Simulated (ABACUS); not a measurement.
Run report: CdS, band-structure run

System: CdS (2 atoms in the cell).
Method: Kohn-Sham DFT of a periodic cell, BP86, GBRV ultrasoft 1.5 PBE, no spin polarisation (ABACUS 3.10.1).

The structure derives from an entry of the Crystallography Open Database. It belongs to a series of runs on one base structure; here: bands on the converged density.

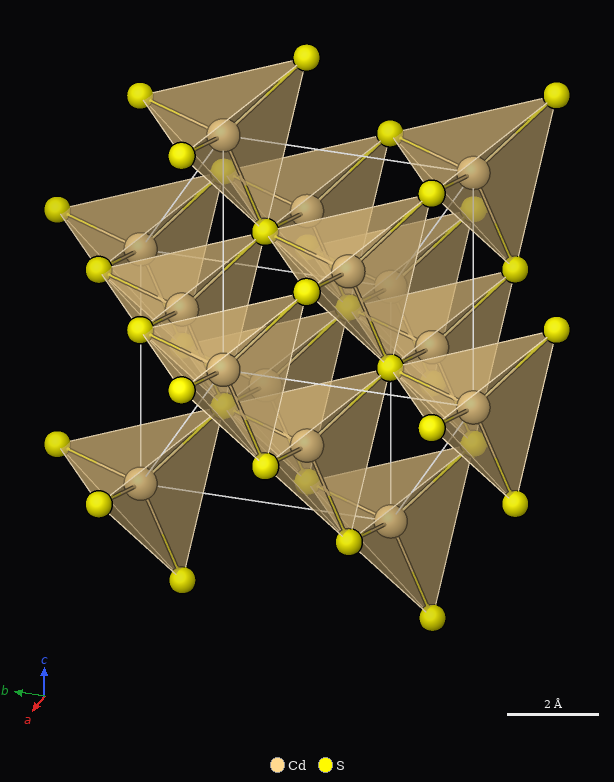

*The structure as given in the input (polyhedral view of the cell 4 times as large as that of the calculation, set on its symmetry axes, seen at an oblique angle; polyhedra are completed across the faces of the cell).*

Summary:

```json
{"quantity": "outcome", "value": "converged"}
{"quantity": "space group (tolerance 0.01 Å)", "value": "F-43m (216)"}
{"quantity": "electrons treated", "value": "18"}
{"quantity": "Fermi energy of the self-consistent step", "value": "6.083 eV"}
{"quantity": "gap on the band path", "value": "1.04 eV"}
{"quantity": "hardware", "value": "4 threads of Intel Xeon @ 2.50GHz (Skylake/Cascade Lake), 16 GiB of memory available, shared host"}
{"quantity": "wall time", "value": "8 s (CPU time 32 s)"}
{"quantity": "peak memory", "value": "0.72 GiB"}
```

The input:
```
INPUT_PARAMETERS
suffix              CdS
calculation         nscf
basis_type          pw
pseudo_dir          ./
symmetry            -1
dft_functional      GGA_X_B88+GGA_C_P86
ecutwfc             40.0
pseudo_rcut         10
nspin               1
nbands              19
ks_solver           dav
smearing_method     fd
smearing_sigma      0.00367493
scf_thr             1e-08
scf_nmax            100
mixing_type         broyden
mixing_beta         0.7
ecutrho             320.0
init_chg            file
pw_diag_thr         1e-07
out_band            1
kpar                4
```

File STRU:
```
ATOMIC_SPECIES
Cd 112.4140 cd_pbe_v1.uspp.F.UPF
S 32.0600 s_pbe_v1.4.uspp.F.UPF

LATTICE_CONSTANT
1.8897261246

LATTICE_VECTORS
0.0000000000 2.9165000000 2.9165000000
2.9165000000 0.0000000000 2.9165000000
2.9165000000 2.9165000000 0.0000000000

ATOMIC_POSITIONS
Cartesian

Cd
0.0
1
0.0000000000 0.0000000000 0.0000000000 1 1 1

S
0.0
1
4.3747500000 4.3747500000 4.3747500000 1 1 1
```

File KPT:
```
K_POINTS
12
Line
0.00000000 0.00000000 0.00000000 10 // G
0.50000000 0.00000000 0.50000000 10 // X
0.50000000 0.25000000 0.75000000 10 // W
0.37500000 0.37500000 0.75000000 10 // K
0.00000000 0.00000000 0.00000000 10 // G
0.50000000 0.50000000 0.50000000 10 // L
0.62500000 0.25000000 0.62500000 10 // U
0.50000000 0.25000000 0.75000000 10 // W
0.50000000 0.50000000 0.50000000 10 // L
0.37500000 0.37500000 0.75000000 1 // K
0.62500000 0.25000000 0.62500000 10 // U
0.50000000 0.00000000 0.50000000 1 // X
```

Launched with:
```bash
OMP_NUM_THREADS=1 mpirun -np 4 abacus > log
```

What the program printed:
```
ABACUS v3.10.1

               Atomic-orbital Based Ab-initio Computation at UStc

 ------------------------------------------------------------------------------------

 READING GENERAL INFORMATION
                           global_out_dir = OUT.CdS/
                           global_in_card = INPUT
                               pseudo_dir = ./
                              orbital_dir =
                                    DSIZE = 4
                                    GSIZE = 1

 READING UNITCELL INFORMATION
                                    ntype = 2
                  lattice constant (Bohr) = 1.88973
              lattice constant (Angstrom) = 1

 READING ATOM TYPE 1
                               atom label = Cd
                      L=0, number of zeta = 1
                      L=1, number of zeta = 1
                      L=2, number of zeta = 1
             number of atom for this type = 1

 READING ATOM TYPE 2
                               atom label = S
                      L=0, number of zeta = 1
                      L=1, number of zeta = 1
                      L=2, number of zeta = 1
             number of atom for this type = 1

                        TOTAL ATOM NUMBER = 2
CARTESIAN COORDINATES ( UNIT =       1.889726124600 Bohr ).
    atom                   x                   y                   z     mag                  vx                  vy                  vz
tauc_Cd1            0.0000000000        0.0000000000        0.0000000000  0.0000        0.0000000000        0.0000000000        0.0000000000
tauc_S1            4.3747500000        4.3747500000        4.3747500000  0.0000        0.0000000000        0.0000000000        0.0000000000

                          Volume (Bohr^3) = 334.821
                             Volume (A^3) = 49.6153

 Lattice vectors: (Cartesian coordinate: in unit of a_0)
                   +0             +2.9165             +2.9165
              +2.9165                  +0             +2.9165
              +2.9165             +2.9165                  +0
 Reciprocal vectors: (Cartesian coordinate: in unit of 2 pi/a_0)
            -0.171438           +0.171438           +0.171438
            +0.171438           -0.171438           +0.171438
            +0.171438           +0.171438           -0.171438
 The esolver type has been set to : ksdft_pw

                PAO radial cut off (Bohr) = 10

 Read in pseudopotential file is cd_pbe_v1.uspp.F.UPF
                     pseudopotential type = US
          exchange-correlation functional = PBE
                 nonlocal core correction = 1
                        valence electrons = 12
                                     lmax = 2
                           number of zeta = 3
                     number of projectors = 6
                           L of projector = 0
                           L of projector = 0
                           L of projector = 1
                           L of projector = 1
                           L of projector = 2
                           L of projector = 2
 XC functional updated to : GGA_X_B88+GGA_C_P86
          exchange-correlation functional = GGA_X_B88+GGA_C_P86
                PAO radial cut off (Bohr) = 10

 Read in pseudopotential file is s_pbe_v1.4.uspp.F.UPF
                     pseudopotential type = US
          exchange-correlation functional = PBE
                 nonlocal core correction = 1
                        valence electrons = 6
                                     lmax = 2
                           number of zeta = 2
                     number of projectors = 6
                           L of projector = 0
                           L of projector = 0
                           L of projector = 1
                           L of projector = 1
                           L of projector = 2
                           L of projector = 2
 XC functional updated to : GGA_X_B88+GGA_C_P86
          exchange-correlation functional = GGA_X_B88+GGA_C_P86
     initial pseudo atomic orbital number = 13

 SETUP THE ELECTRONS NUMBER
            electron number of element Cd = 12
      total electron number of element Cd = 12
             electron number of element S = 6
       total electron number of element S = 6
            AUTOSET number of electrons:  = 18
                           occupied bands = 9
                                   NBANDS = 19
                                   NLOCAL = 18

 SETUP THE PLANE WAVE BASIS
 energy cutoff for charge/potential (unit:Ry) = 160
            fft grid for charge/potential = [ 32, 32, 32 ]
                        fft grid division = [ 1, 1, 1 ]
        big fft grid for charge/potential = [ 45, 45, 45 ]
                                     nbxx = 91125
                                     nrxx = 32768

 SETUP PLANE WAVES FOR CHARGE/POTENTIAL
                    number of plane waves = 11575
                         number of sticks = 673

 PARALLEL PW FOR CHARGE/POTENTIAL
     PROC   COLUMNS(POT)             PW
        1            673          11575
 --------------- sum -------------------
        1            673          11575
                            number of |g| = 167
                                  max |g| = 14.4604
                                  min |g| = 0

 energy cutoff for dense charge/potential (unit:Ry) = 320
      fft grid for dense charge/potential = [ 45, 45, 45 ]
                                     nrxx = 91125

 SETUP PLANE WAVES FOR dense CHARGE/POTENTIAL
                    number of plane waves = 32455
                         number of sticks = 1345

 PARALLEL PW FOR dense CHARGE/POTENTIAL
     PROC   COLUMNS(POT)             PW
        1           1345          32455
 --------------- sum -------------------
        1           1345          32455
                            number of |g| = 331
                                  max |g| = 28.9209
                                  min |g| = 0

----------- Double Check Mixing Parameters Begin ------------
mixing_type: broyden
mixing_beta: 0.7
mixing_gg0: 1
mixing_gg0_min: 0.1
mixing_ndim: 8
----------- Double Check Mixing Parameters End ------------

 SETUP K-POINTS
                                    nspin = 1
                                   nkstot = 102
K-POINTS DIRECT COORDINATES
 KPOINTS    DIRECT_X    DIRECT_Y    DIRECT_Z  WEIGHT
       1  0.00000000  0.00000000  0.00000000  1.0000
       2  0.05000000  0.00000000  0.05000000  1.0000
       3  0.10000000  0.00000000  0.10000000  1.0000
       4  0.15000000  0.00000000  0.15000000  1.0000
       5  0.20000000  0.00000000  0.20000000  1.0000
       6  0.25000000  0.00000000  0.25000000  1.0000
       7  0.30000000  0.00000000  0.30000000  1.0000
       8  0.35000000  0.00000000  0.35000000  1.0000
       9  0.40000000  0.00000000  0.40000000  1.0000
      10  0.45000000  0.00000000  0.45000000  1.0000
      11  0.50000000  0.00000000  0.50000000  1.0000
      12  0.50000000  0.02500000  0.52500000  1.0000
      13  0.50000000  0.05000000  0.55000000  1.0000
      14  0.50000000  0.07500000  0.57500000  1.0000
      15  0.50000000  0.10000000  0.60000000  1.0000
      16  0.50000000  0.12500000  0.62500000  1.0000
      17  0.50000000  0.15000000  0.65000000  1.0000
      18  0.50000000  0.17500000  0.67500000  1.0000
      19  0.50000000  0.20000000  0.70000000  1.0000
      20  0.50000000  0.22500000  0.72500000  1.0000
      21  0.50000000  0.25000000  0.75000000  1.0000
      22  0.48750000  0.26250000  0.75000000  1.0000
      23  0.47500000  0.27500000  0.75000000  1.0000
      24  0.46250000  0.28750000  0.75000000  1.0000
      25  0.45000000  0.30000000  0.75000000  1.0000
      26  0.43750000  0.31250000  0.75000000  1.0000
      27  0.42500000  0.32500000  0.75000000  1.0000
      28  0.41250000  0.33750000  0.75000000  1.0000
      29  0.40000000  0.35000000  0.75000000  1.0000
      30  0.38750000  0.36250000  0.75000000  1.0000
[... 72 further k points ...]

           k-point number in this process = 26
       minimum distributed K point number = 25

[... K-POINTS CARTESIAN COORDINATES: 26 rows ...]

[... K-POINTS DIRECT COORDINATES: 26 rows ...]

 SETUP PLANE WAVES FOR WAVE FUNCTIONS
     energy cutoff for wavefunc (unit:Ry) = 40
              fft grid for wave functions = [ 32, 32, 32 ]
                    number of plane waves = 1917
                         number of sticks = 199

 PARALLEL PW FOR WAVE FUNCTIONS
     PROC   COLUMNS(POT)             PW
        1            199           1917
 --------------- sum -------------------
        1            199           1917

 SETUP NONLOCAL PSEUDOPOTENTIALS IN PLANE WAVE BASIS
 Cd non-local projectors:
 projector 1 L=0
 projector 2 L=0
 projector 3 L=1
 projector 4 L=1
 projector 5 L=2
 projector 6 L=2
 S non-local projectors:
 projector 1 L=0
 projector 2 L=0
 projector 3 L=1
 projector 4 L=1
 projector 5 L=2
 projector 6 L=2
      TOTAL NUMBER OF NONLOCAL PROJECTORS = 36

 Init Non-Local PseudoPotential table :
 Init Non-Local-Pseudopotential done.

                                     npwx = 1459

 Make real space PAO into reciprocal space.
       max mesh points in Pseudopotential = 767
     dq(describe PAO in reciprocal space) = 0.01
                                    max q = 763

 number of pseudo atomic orbitals for Cd is 3
WARNING: norm of atomic wavefunction # 2 of atomic type Cd is 0.99999, renormalized
WARNING: norm of atomic wavefunction # 3 of atomic type Cd is 0.999009, renormalized

 number of pseudo atomic orbitals for S is 2
WARNING: norm of atomic wavefunction # 2 of atomic type S is 0.999995, renormalized

 -------------------------------------------
 NONSELF-CONSISTENT
 -------------------------------------------
                                 init_chg = file
 try to read charge from file
 Read in the charge density: OUT.CdS//CdS-CHARGE-DENSITY.restart

 PW ALGORITHM --------------- ION=   1  ELEC=   1--------------------------------
 k(1/102) Iter steps (avg)=15 threshold=1e-07
 k(2/102) Iter steps (avg)=13 threshold=1e-07
 k(3/102) Iter steps (avg)=13 threshold=1e-07
 k(4/102) Iter steps (avg)=13 threshold=1e-07
 k(5/102) Iter steps (avg)=13 threshold=1e-07
 k(6/102) Iter steps (avg)=17 threshold=1e-07
 k(7/102) Iter steps (avg)=21 threshold=1e-07
 k(8/102) Iter steps (avg)=17 threshold=1e-07
 k(9/102) Iter steps (avg)=15 threshold=1e-07
 k(10/102) Iter steps (avg)=15 threshold=1e-07
 k(11/102) Iter steps (avg)=17 threshold=1e-07
 k(12/102) Iter steps (avg)=18 threshold=1e-07
 k(13/102) Iter steps (avg)=15 threshold=1e-07
 k(14/102) Iter steps (avg)=16 threshold=1e-07
 k(15/102) Iter steps (avg)=17 threshold=1e-07
 k(16/102) Iter steps (avg)=14 threshold=1e-07
 k(17/102) Iter steps (avg)=15 threshold=1e-07
 k(18/102) Iter steps (avg)=17 threshold=1e-07
 k(19/102) Iter steps (avg)=18 threshold=1e-07
 k(20/102) Iter steps (avg)=18 threshold=1e-07
 k(21/102) Iter steps (avg)=20 threshold=1e-07
 k(22/102) Iter steps (avg)=18 threshold=1e-07
 k(23/102) Iter steps (avg)=20 threshold=1e-07
 k(24/102) Iter steps (avg)=19 threshold=1e-07
 k(25/102) Iter steps (avg)=21 threshold=1e-07
 k(26/102) Iter steps (avg)=17 threshold=1e-07
[... levels at 26 k points of this process ...]

 Density error is 0.00000000000
                          Error Threshold = 1.00000000000e-07
----------------------------------------------------------
     Energy           Rydberg                 eV
----------------------------------------------------------
 E_KohnSham     -139.2081062081      -1894.0234522191
 E_KS(sigma->0) -139.2081060971      -1894.0234507092
 E_Harris       -139.2081062081      -1894.0234522191
 E_band         -0.7854682522        -10.6868438283
 E_one_elec     -38.3683510125       -522.0281966344
 E_Hartree      32.6536447207        444.2756286688
 E_xc           -48.1469993832       -655.0735332144
 E_Ewald        -85.3464003111       -1161.1973480193
 E_entropy(-TS) -0.0000002220        -0.0000030198
 E_descf        0.0000000000         0.0000000000
 E_exx          0.0000000000         0.0000000000
 E_Fermi        0.4478615130         6.0934684923
----------------------------------------------------------

 charge density convergence is achieved
 final etot is -1894.0234522 eV
 EFERMI = 6.0934684923 eV

 STATE ENERGY(eV) AND OCCUPATIONS    NSPIN == 1
 1/26 kpoint (Cartesian) = 0.0000 0.0000 0.0000 (1459 pws)
       1       -6.87821      0.0196078
       2       -2.21498      0.0196078
       3       -2.21498      0.0196078
       4       -2.21498      0.0196078
       5       -1.73640      0.0196078
       6       -1.73640      0.0196078
       7        5.53302      0.0196076
       8        5.53302      0.0196076
       9        5.53302      0.0196076
      10        6.57489    1.29063e-06
      11        11.9937    1.10681e-53
      12        11.9937    1.10681e-53
      13        11.9937    1.10681e-53
      14        16.9131        0.00000
      15        16.9533        0.00000
      16        16.9533        0.00000
      17        18.8084        0.00000
      18        18.8084        0.00000
      19        18.8084        0.00000

 2/26 kpoint (Cartesian) = 0.0000 0.017144 0.0000 (1435 pws)
       1       -6.86419      0.0196078
       2       -2.20846      0.0196078
       3       -2.20768      0.0196078
       4       -2.20768      0.0196078
       5       -1.73920      0.0196078
       6       -1.73414      0.0196078
       7        5.25266      0.0196078
       8        5.47544      0.0196078
       9        5.47544      0.0196078
      10        6.87548    3.16216e-09
      11        11.8626    1.52279e-52
      12        12.0695    2.42678e-54
      13        12.0695    2.42677e-54
      14        16.5530        0.00000
      15        16.9661        0.00000
      16        17.1329        0.00000
      17        18.8999        0.00000
      18        18.8999        0.00000
      19        18.9821        0.00000

 3/26 kpoint (Cartesian) = 0.0000 0.034288 0.0000 (1427 pws)
       1       -6.82348      0.0196078
       2       -2.18834      0.0196078
       3       -2.18636      0.0196078
       4       -2.18636      0.0196078
       5       -1.74716      0.0196078
       6       -1.72797      0.0196078
       7        4.74878      0.0196078
       8        5.31347      0.0196078
       9        5.31347      0.0196078
      10        7.43336    4.51120e-14
      11        11.5296    1.18752e-49
      12        12.2886    3.03775e-56
      13        12.2886    3.03775e-56
      14        15.7734    1.63674e-86
      15        17.0040        0.00000
      16        17.7272        0.00000
      17        19.1715        0.00000
      18        19.1715        0.00000
      19        19.2598        0.00000

 4/26 kpoint (Cartesian) = 0.0000 0.051432 0.0000 (1427 pws)
       1       -6.75997      0.0196078
       2       -2.15300      0.0196078
       3       -2.15225      0.0196078
       4       -2.15225      0.0196078
       5       -1.75775      0.0196078
       6       -1.71835      0.0196078
       7        4.21747      0.0196078
       8        5.07430      0.0196078
       9        5.07430      0.0196078
      10        8.03129    2.88873e-19
      11        11.1052    5.77341e-46
      12        12.6298    3.29714e-59
      13        12.6298    3.29714e-59
      14        14.9934    9.73935e-80
      15        17.0654        0.00000
      16        18.5722        0.00000
      17        19.5645        0.00000
      18        19.6149        0.00000
      19        19.6149        0.00000

 5/26 kpoint (Cartesian) = 0.0000 0.068575 0.0000 (1427 pws)
       1       -6.67989      0.0196078
       2       -2.10751      0.0196078
       3       -2.10751      0.0196078
       4       -2.10266      0.0196078
       5       -1.76476      0.0196078
       6       -1.70612      0.0196078
       7        3.69282      0.0196078
       8        4.79122      0.0196078
       9        4.79122      0.0196078
      10        8.59579    3.61041e-24
      11        10.6733    3.25350e-42
      12        13.0696    4.99140e-63
      13        13.0696    4.99140e-63
      14        14.3578    3.23401e-74
      15        17.1473        0.00000
      16        19.5030        0.00000
      17        20.0028        0.00000
      18        20.2137        0.00000
      19        20.2137        0.00000

 6/26 kpoint (Cartesian) = 0.0000 0.085719 0.0000 (1427 pws)
       1       -6.59128      0.0196078
       2       -2.05546      0.0196078
       3       -2.05546      0.0196078
       4       -2.04573      0.0196078
       5       -1.75354      0.0196078
       6       -1.69264      0.0196078
       7        3.18440      0.0196078
       8        4.49591      0.0196078
       9        4.49591      0.0196078
      10        9.05444    3.74780e-28
      11        10.2911    6.79304e-39
      12        13.5873    1.59255e-67
      13        13.5873    1.59255e-67
      14        13.9483    1.16509e-70
      15        17.2448        0.00000
      16        20.1375        0.00000
      17        20.8926        0.00000
      18        20.9247        0.00000
      19        20.9247        0.00000

[... levels at 20 further k points ...]

 --------------------------------------------
 !FINAL_ETOT_IS -1894.023452219079 eV
 --------------------------------------------

 Output bands in file: OUT.CdS/BANDS_1.dat
```
